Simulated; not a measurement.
Run report: HfO$_{2}$, single-point calculation

The run: single-point calculation of HfO$_{2}$ (6 atoms in the cell). Method and program: DFT, PBE, plane waves, PAW, spin-polarised.

The structure derives from a Materials Project entry. Some settings of this run were made unusual or wrong on purpose. Figures and captions count atoms from 1; the log counts them from 0 in places.

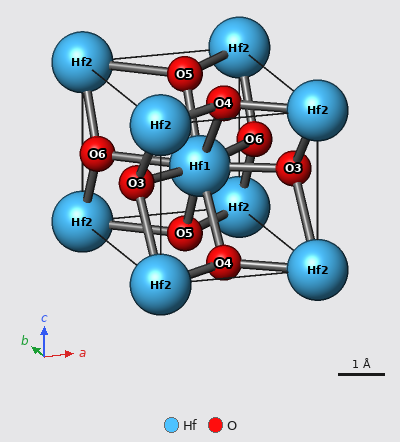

Figure 1. The structure as given in the input (ball-and-stick view of the cell of the calculation, set on other vectors, seen slightly off an axis; atoms are numbered from 1 in the order of the input). An atom can appear more than once, as a periodic image.

## The input
```yaml
crystal:
  lattice:
    - [3.6043047991, 0.0, 0.0]
    - [0.0, 3.6043047991, 0.0]
    - [0.0, 0.0, 5.2639673039]
  atoms:
    - { symbol: Hf, position: [0.5, 0.498739485, 0.5] }
    - { symbol: Hf, position: [0.0, -0.001260515, 0.0] }
    - { symbol: O, position: [0.0, 0.5138723007, 0.6932520932] }
    - { symbol: O, position: [0.5, 0.0138723007, 0.8067479068] }
    - { symbol: O, position: [0.5, 0.0001902538, 0.3067479068] }
    - { symbol: O, position: [0.0, 0.5001902538, 0.1932520932] }
basis:
  ecutwfc: 420
kpoints:
  mp_grid: { grid: [6, 6, 4] }
hamiltonian:
  xc: pbe
scf:
  occupations: { method: gaussian, width: 0.05 }
  max_iter: 100
output:
  forces: true
  eigenvalues: true
  stress: true
magnetization:
  spin_polarized: true
  initial_magnetization: 40
```

Run on 2 threads of Arm Neoverse V2, 24 GiB of memory available, shared host.

Launched with:
```bash
dft run input.yaml --threads 2 --pin off --max-ram 5120MiB --backend cpu --events-out ev --progress --plain --runs-dir out
```

## The program's output
```
Warning: where an SCF of this run starts from atoms to list the orders of its open shells, Hf (sites 0, 1, from 0) starts with 2.00 μB on its 5d shell, in the place of the 6.67 μB that the deck gives it: its open shells can hold no more by Hund's first rule. To start from spheres of the given moment, type scf.initial_density.shell_occupations: []
Warning: where an SCF of this run starts from atoms to list the orders of its open shells, O (sites 2, 3, 4, 5, from 0) starts with 2.00 μB on its 2p shell, in the place of the 6.67 μB that the deck gives it: its open shells can hold no more by Hund's first rule. To start from spheres of the given moment, type scf.initial_density.shell_occupations: []
Engine: dft, aarch64-unknown-linux-gnu
Pseudopotentials: kind: paw
Pseudopotential: Hf, paw, valence charge 26, recommended cutoff 420 eV (normal), Hf.paw
Pseudopotential: O, paw, valence charge 6, recommended cutoff 420 eV (normal), O.paw
Functional definition: PBE
  parameter kappa = 0.804
  parameter beta = 0.06672455060314922
  exchange = pbe_x(kappa = kappa, mu = beta*pi^2/3)
  correlation = pbe_c(beta = beta)
Crystal: 6 atoms, lattice volume = 68.384 Å³
Basis set: ecut = 420 eV, 1321 PW (Γ), exchange–correlation on 50×50×72 points (8 copies of the dense FFT grid, shifted against one another)
Bands: 70, of which v1, the nominal top of the filled ones, is band 38 counted from 1 (37 counted from 0)
Symmetry: 4 space group operations
Space group: Pmn21 (ITA 31), of the structure as read, at distance tolerance 4.1e-5 Å
Magnetic group: BNS 31.123 (UNI 221), of the structure as read, at distance tolerance 4.1e-5 Å
k-points: 48 of 144 (time reversal used)
Non-local potential: Hf, projectors of the file, l = 0: 3, l = 1: 2, l = 2: 2, l = 3: 3
Non-local potential: O, projectors of the file, l = 0: 2, l = 1: 2, l = 2: 1
PAW form: soft (Blöchl's): semilocal exchange-correlation on the pseudo side does not see the compensation charge
PAW one-centre angular grid: Hf, 590 points (default); XC on 64 Gauss nodes
PAW one-centre angular grid: O, 110 points (default); XC on 64 Gauss nodes
Initial density: superposition of atomic densities (chi_scale 0.1, normalization cell, long waves kept (reshape's long-wave potential 0.00 eV rms))
Starting moments: Σ|m| = 40 μB on 6 of 6 sites
Initial wavefunctions: pseudopotential atomic-orbital guess
Functional: x = pbe(κ = 0.804, μ = 0.2195149727645171), c = pbe(β = 0.06672455060314922)
SCF iter   1: F=—  HF=-33372.364442 eV  |F-HF|=—  |Δ(HF+E_count)|=         —  Δρ=5.98e-1 (↑2.83e-1 ↓5.98e-1)  dr2=9.17e1  dr2_m=1.02e2  M=40.000 μB ∫|m|=40.000 μB  β_m=0.30  ethr=3.10e-3  ⟨swp⟩=7.0  Hψ=26787  notcnv=0  defer=88
Mixer restart at iter 1: flushing history
preconditioner: auto → Kerker (q_TF=auto, 2.777 Å⁻¹)  [metal: Δε(μ)=0.000 eV  Ē_g=n/a eV  σ=0.050 eV  W_gap=0.00  n_scr=28 (ndim 8)  ℏωp=20.1 eV  f_vac=0.003  D(μ)=120.26/eV (n_scr^D=6560)]
spin=Collinear: Kerker preconditioning applied to the charge; magnetization (m = ρ↑ − ρ↓) channel mixes plain (no charge-response kernel on spin).
SCF iter   2: F=—  HF=-33763.043699 eV  |F-HF|=—  |Δ(HF+E_count)|=         —  Δρ=3.04e-1 (↑2.57e-1 ↓3.04e-1)  dr2=3.78e1  dr2_m=4.00e1  M=0.012 μB ∫|m|=1.379 μB  β_m=0.30  ethr=3.10e-3  ⟨swp⟩=3.6  Hψ=20186  notcnv=0  defer=714
Mixer restart at iter 2: flushing history
preconditioner: auto → Resta (q_TF=auto, 2.777 Å⁻¹)  ε∞=2.1  [insulator: Δε(μ)=0.100 eV  Ē_g=35.680 eV  σ=0.050 eV  W_gap=0.68  n_scr=28 (ndim 8)  ℏωp=38.1 eV  f_vac=0.000  D(μ)=0.31/eV (n_scr^D=0)  ε∞_Penn≈2.1]
spin=Collinear: Resta preconditioning applied to the charge; magnetization (m = ρ↑ − ρ↓) channel mixes plain (no charge-response kernel on spin).
SCF iter   3: F=—  HF=-33718.691072 eV  |F-HF|=—  |Δ(HF+E_count)|=    4.44e1  Δρ=2.05e-1 (↑1.55e-1 ↓2.05e-1)  dr2=5.62e0  dr2_m=1.90e1  M=0.000 μB ∫|m|=0.839 μB  β_m=0.43  ethr=3.10e-3  ⟨swp⟩=3.2  Hψ=18229  notcnv=0  defer=707
SCF iter   4: F=—  HF=-33720.121046 eV  |F-HF|=—  |Δ(HF+E_count)|=    1.43e0  Δρ=7.65e-2 (↑5.80e-2 ↓7.65e-2)  dr2=9.84e-1  dr2_m=2.69e0  M=0.000 μB ∫|m|=0.379 μB  β_m=0.65  ethr=3.10e-3  ⟨swp⟩=3.0  Hψ=17924  notcnv=0  defer=894
SCF iter   5: F=—  HF=-33723.146918 eV  |F-HF|=—  |Δ(HF+E_count)|=    3.03e0  Δρ=1.08e-2 (↑1.08e-2 ↓8.27e-3)  dr2=1.86e-1  dr2_m=3.67e-3  M=0.000 μB ∫|m|=0.064 μB  β_m=0.54  ethr=1.29e-3  ⟨swp⟩=3.2  Hψ=13508  notcnv=0  defer=890
SCF iter   6: F=—  HF=-33723.036176 eV  |F-HF|=—  |Δ(HF+E_count)|=   1.11e-1  Δρ=7.70e-3 (↑7.70e-3 ↓4.76e-3)  dr2=8.32e-2  dr2_m=2.87e-3  M=0.000 μB ∫|m|=0.047 μB  β_m=0.77  ethr=2.45e-4  ⟨swp⟩=2.0  Hψ=12640  notcnv=0  defer=902
SCF iter   7: F=—  HF=-33723.045228 eV  |F-HF|=—  |Δ(HF+E_count)|=   9.05e-3  Δρ=1.23e-3 (↑1.23e-3 ↓1.19e-3)  dr2=2.23e-3  dr2_m=1.44e-5  M=0.000 μB ∫|m|=0.005 μB  β_m=0.78  ethr=1.09e-4  ⟨swp⟩=2.0  Hψ=13066  notcnv=0  defer=902
SCF iter   8: F=—  HF=-33723.039738 eV  |F-HF|=—  |Δ(HF+E_count)|=   5.49e-3  Δρ=5.64e-4 (↑5.16e-4 ↓5.64e-4)  dr2=5.74e-4  dr2_m=1.96e-6  M=0.000 μB ∫|m|=0.001 μB  β_m=0.89  ethr=2.94e-6  ⟨swp⟩=2.1  Hψ=12508  notcnv=0  defer=902
SCF iter   9: F=—  HF=-33723.039734 eV  |F-HF|=—  |Δ(HF+E_count)|=   3.91e-6  Δρ=8.19e-5 (↑8.19e-5 ↓7.23e-5)  dr2=1.43e-5  dr2_m=2.23e-7  M=0.000 μB ∫|m|=0.000 μB  β_m=0.94  ethr=7.55e-7  ⟨swp⟩=2.0  Hψ=10368  notcnv=0  defer=902
SCF iter  10: F=—  HF=-33723.039714 eV  |F-HF|=—  |Δ(HF+E_count)|=   2.02e-5  Δρ=2.18e-5 (↑2.18e-5 ↓2.02e-5)  dr2=1.24e-6  dr2_m=1.58e-9  M=0.000 μB ∫|m|=0.000 μB  β_m=0.97  ethr=1.88e-8  ⟨swp⟩=2.3  Hψ=10075  notcnv=0  defer=902
SCF iter  11: F=—  HF=-33723.039715 eV  |F-HF|=—  |Δ(HF+E_count)|=   9.75e-7  Δρ=6.39e-6 (↑6.12e-6 ↓6.39e-6)  dr2=7.67e-8  dr2_m=3.25e-10  M=0.000 μB ∫|m|=0.000 μB  β_m=0.88  ethr=1.63e-9  ⟨swp⟩=2.0  Hψ=9552  notcnv=0  defer=902
SCF iter  12: F=—  HF=-33723.039715 eV  |F-HF|=—  |Δ(HF+E_count)|=   2.34e-8  Δρ=2.55e-6 (↑2.44e-6 ↓2.55e-6)  dr2=1.32e-8  dr2_m=8.09e-11  M=0.000 μB ∫|m|=0.000 μB  β_m=0.84  ethr=1.01e-10  ⟨swp⟩=8.5  Hψ=29793  notcnv=0
SCF iter  13: F=-33723.039715 eV  HF=-33723.039715 eV  |F-HF|=2.18e-10  |Δ(HF+E_count)|=   2.78e-9  Δρ=4.54e-7 (↑3.30e-7 ↓4.54e-7)  dr2=3.02e-10  dr2_m=1.64e-11  M=0.000 μB ∫|m|=0.000 μB  ethr=1.74e-11  ⟨swp⟩=3.0  Hψ=13129  notcnv=0
SCF 1 converged in 13 iterations: F = -33723.039715 eV  dr2 = 3.02e-10
  greatest PAW one-centre occupation: 0.999 electrons in one spin orbital (limit 2), on the Hf atom at site 1 (counted from 0), in its partial waves of l = 0
```

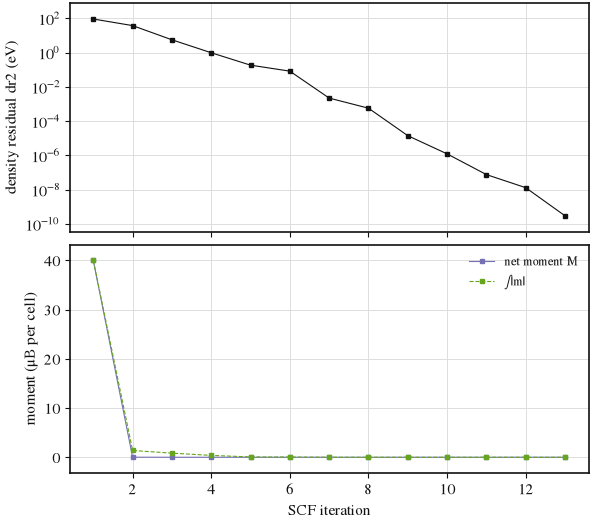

Figure 2. Convergence of the self-consistent field: density residual dr2 and magnetic moment against the SCF iteration. The residual falls at every step. The net moment goes from 40.0 to 0.0 μB per cell, and ∫|m| falls to zero.

```
WARN: the starting moments were not kept: the SCF closed with an absolute magnetisation of 5.2e-6 μB, where they sum to 40 μB in size (6 sites). That is at most 0.1 of that sum. Measured as dr2_m measures the in/out step, that magnetisation stands 4.3e-12 eV from none, at or under the dr2_threshold of 1.0e-7 eV: it is no larger than a step whose dr2_m would equal this threshold. The system may hold no moment; this SCF shows only that its start led to no more than that. To try another start: raise the starting moments (crystal.atoms[].spin, magnetization.per_species, magnetization.initial_magnetization, or on a non-collinear deck that types none of these the spinor_matrix: blocks that start its atoms; where the total moment is fixed, keep their sum and leave initial_magnetization as it is; typed ones take the place of any that the run laid by itself, positive ones on a crystal's lanthanoids without a Hubbard term where scf.initial_density.shell_occupations: [] is typed) or, if the notice of its spin-set hold's release reads "site moments contracting" or "site moments show no strong build", lengthen the hold (scf.mixing.spin_hold: { on: { confirm: 4 } }). Each may lead to a state that holds a moment. A second SCF, from the converged charge density, with the starting moments and any scf.initial_density.shell_occupations laid on it anew, would have followed, and was not run: the deck does not ask for one (magnetization.retry_lost_moments is false, the default). To let it run, set magnetization.retry_lost_moments: true and run the deck again, where that key's refused combinations let it; where memory then withholds it, that run's warning says so.
SCF converged after 13 iterations
Magnetization: 0.0000 μB (38.0000 up, 38.0000 down)
Absolute magnetization: 0.0000 μB (∫|ρ↑−ρ↓|, with the PAW one-centre terms)
Spin contamination: 0.0000 ħ² per cell (⟨S²⟩ above its minimum at these occupations)
Per-site moments (μB) at R_I (Å): [(-1.711909601997394e-7, 0.8517677933664699), (-1.7119096120664724e-7, 0.8517677933664701), (6.412172370210965e-7, 0.8539419525836577), (6.412172372570731e-7, 0.8539419525836575), (6.423691857481724e-7, 0.8517677933664699), (6.423691855006829e-7, 0.8517677933664701)]
Free energy (F): -33723.039715 eV
Harris-Foulkes:  -33723.039715 eV  (|F-HF|=2.18e-10)
Internal energy: -33723.039715 eV  (E = F + TS)
E sigma→0 (E₀):  -33723.039715 eV
Fermi energy:    16.693637 eV
--- Per-component energies (eV) ---
  E_band       = 29.816018
  E_kinetic    = 1541.961835
  E_local      = -11845.054301  (includes V_loc(G=0)·N_el)
  E_nonlocal   = -2294.349545
  E_hartree    = 5413.599749
  E_xc         = -895.062756
  E_vxc        = -908.940042  (∫ρ·V_xc dr)
  E_paw        = -14485.887855  (= ΣΔE_a)
  E_vpaw       = 2708.988076  (= ΣTr[D̂ρ^β])
  E_aug_tail   = 0.010026  (compensation charges beyond the density's cutoff)
  E_ewald      = -11158.256869
  E_smearing   = -0.000000  (= −TS)
  E_closure    = -0.000000  (closes the sum)
  Σ components = -33723.039715   (vs F -33723.039715, Δ=0.00e0)
--- Forces (eV/Å), atoms counted from 1 ---
  atom   1  Hf    -0.00000000     0.00271189    -0.00268486
  atom   2  Hf     0.00000000     0.00271189     0.00268486
  atom   3  O     -0.00000000    -0.00267576    -0.01493791
  atom   4  O      0.00000000    -0.00267576     0.01493791
  atom   5  O     -0.00000000    -0.00003437    -0.00552712
  atom   6  O      0.00000000    -0.00003437     0.00552712
  max |Σ_I F_I| component: 3.53e-6 eV/Å
--- Stress (GPa, compression-positive) ---
       -0.047617       0.000000       0.000000
        0.000000       0.158342       0.000000
        0.000000       0.000000      -0.006934
  P = ⅓ Tr σ = 0.0346 GPa (0.346 kbar)
--- Band table (eV; the first three rows and the last of 96) ---
  k-point 0 ↑: bands = ["-45.9748", "-45.9616", "-14.9665", "-14.6381", "-14.6366", "-14.6049", "-14.5439", "-14.5437", "-3.5118", "-1.9965", "-1.7595", "-1.2817", "4.1397", "4.1397", "4.1430", "4.1488", "4.1496", "4.1682", "4.1751", "4.1797", "4.1799", "4.1901", "4.1932", "4.1935", "4.1974", "4.3437", "9.3000", "9.7991", "10.0151", "10.0173", "11.8234", "11.8255", "13.0131", "13.0195", "13.5758", "14.2072", "14.2925", "14.2982", "19.0285", "19.0568", "20.1968", "20.3686", "20.6979", "21.6862", "23.1341", "23.1437", "24.7619", "24.7683", "25.3203", "27.6242", "27.6816", "28.8843", "29.7585", "29.7807", "29.7894", "31.7597", "31.7827", "32.9561", "34.5575", "36.0253", "39.0949", "39.1541", "39.1596", "39.5981", "40.5034", "40.5189", "41.0413", "42.4100", "42.4267", "45.1212"]
  k-point 1 ↑: bands = ["-45.9729", "-45.9635", "-14.9171", "-14.6636", "-14.6232", "-14.6223", "-14.5575", "-14.5573", "-3.2865", "-2.0684", "-1.8926", "-1.3735", "4.1411", "4.1411", "4.1443", "4.1506", "4.1510", "4.1713", "4.1782", "4.1783", "4.1804", "4.1868", "4.1914", "4.1921", "4.1949", "4.3103", "9.8109", "10.1455", "10.1650", "10.3644", "11.3516", "11.3568", "12.7561", "13.3505", "13.3788", "13.3857", "14.3243", "14.3274", "19.2219", "19.3328", "20.1417", "20.2336", "21.3274", "22.4969", "23.2337", "23.2524", "24.3933", "24.4079", "24.8473", "24.9970", "28.3999", "29.2060", "30.1534", "30.1629", "31.1297", "31.5365", "31.5632", "33.6882", "35.5926", "36.4241", "38.0925", "39.0367", "39.0622", "39.3993", "39.6055", "39.6595", "40.5105", "43.1728", "43.1803", "44.5480"]
  k-point 2 ↑: bands = ["-45.9682", "-45.9682", "-14.7937", "-14.7934", "-14.5928", "-14.5925", "-14.5880", "-14.5880", "-2.7127", "-2.7118", "-1.6335", "-1.6331", "4.1429", "4.1429", "4.1517", "4.1522", "4.1559", "4.1566", "4.1770", "4.1773", "4.1790", "4.1790", "4.1890", "4.1894", "4.2455", "4.2455", "10.4690", "10.4731", "10.8095", "10.8335", "11.1466", "11.1511", "11.7274", "11.7485", "13.6352", "13.6407", "14.3568", "14.3588", "19.6463", "19.6578", "19.9548", "19.9613", "22.7294", "22.7399", "23.3976", "23.4685", "23.8694", "23.9273", "24.0126", "24.0407", "28.4906", "28.4916", "30.8869", "30.9062", "30.9613", "30.9679", "34.1306", "34.1427", "35.6073", "35.6316", "38.7478", "38.7872", "39.0308", "39.1032", "39.3151", "39.3257", "40.9687", "40.9970", "43.8336", "43.8450"]
  k-point 47 ↓: bands = ["-45.9590", "-45.9590", "-14.8436", "-14.8436", "-14.8431", "-14.8431", "-14.6916", "-14.6916", "-1.6843", "-1.6843", "-1.6814", "-1.6814", "4.1330", "4.1330", "4.1393", "4.1393", "4.1516", "4.1516", "4.1521", "4.1521", "4.1590", "4.1590", "4.2044", "4.2044", "4.2047", "4.2047", "10.0262", "10.0262", "10.0687", "10.0687", "12.5226", "12.5226", "12.5327", "12.5327", "12.9146", "12.9146", "14.2819", "14.2819", "20.1774", "20.1774", "20.5922", "20.5922", "21.4428", "21.4428", "21.4495", "21.4495", "23.3739", "23.3739", "27.9059", "27.9059", "28.4845", "28.4845", "30.4306", "30.4306", "30.4339", "30.4339", "35.1355", "35.1355", "35.5408", "35.5408", "35.5772", "35.5772", "36.1612", "36.1612", "40.3864", "40.3864", "40.4084", "40.4084", "43.3736", "43.3736"]
```

## What the run reported

```json
{"quantity": "outcome", "value": "converged"}
{"quantity": "space group (tolerance 0.01 Å)", "value": "Pmn2₁ (31)"}
{"quantity": "electrons treated", "value": "76"}
{"quantity": "free energy", "value": "−33723.0397 eV"}
{"quantity": "Fermi energy", "value": "16.694 eV"}
{"quantity": "gap on the k-point mesh", "value": "4.67 eV"}
{"quantity": "net moment of the cell", "value": "0.00 μB"}
{"quantity": "integrated absolute moment", "value": "0.00 μB"}
{"quantity": "pressure", "value": "0.03 GPa"}
{"quantity": "largest force (length of the vector)", "value": "0.015 eV/Å"}
{"quantity": "wall time", "value": "37 s (CPU time 74 s)"}
{"quantity": "peak memory", "value": "0.56 GiB"}
```

## Notes

A setting was made wrong on purpose: a spin that needn't suit the system (`magnetization`). It hardly changed the energy here: the run converged to that of the sound run within 1 meV per atom. Warnings of the run: starting moments were lost or changed.
